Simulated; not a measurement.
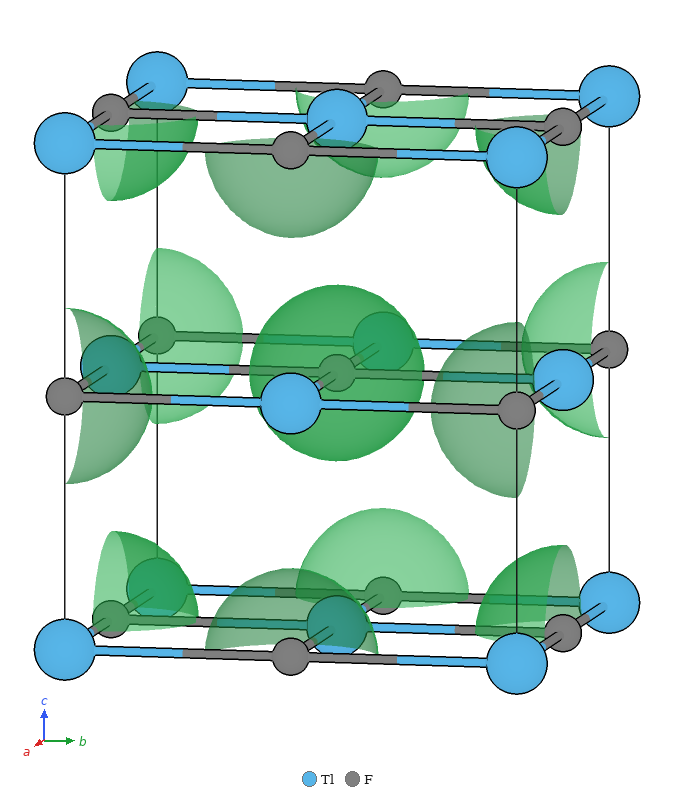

The picture shows: TlF. Bonding charge density, ρ(crystal) − Σ ρ(neutral atoms): green surfaces at +0.03, none at −0.03 e/Å³, in the conventional cell seen slightly off an axis (the regions close to the nuclei are left out). Cores are masked to 0.9 Å (Tl) and 0.6 Å (F).

Space group Fmmm.

Theory: DFT PBEsol, scalar-relativistic, plane waves, PAW.

Core electrons are frozen (PAW), so the fields are smoothed inside the atomic spheres.

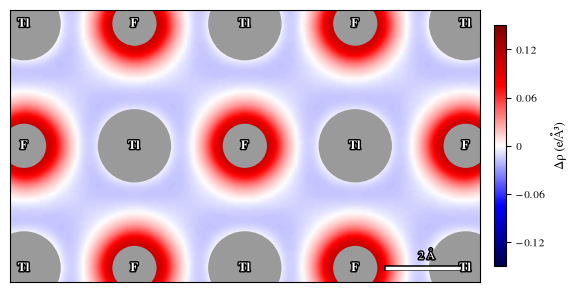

Second picture: a map on the (100) plane of the conventional cell, with grey discs over the atomic cores.

Read the map: where is density gained and where lost?

Over the whole cell, outside the masked cores, the largest gain lies at the edge of the masked core of F, and the largest loss, 0.018 e/Å³, lies 1.4 Å from a thallium nucleus and 2.0 Å from a fluorine one. The rearranged charge, half the integral of |Δρ|, is about 0.19 e an atom. Bader charges: Tl +0.80 and F −0.80 e.

Cost of the run: 14 s on 1 thread of Intel(R) Xeon(R) 6975P-C (Granite Rapids) (shared host), peak memory 0.41 GiB.
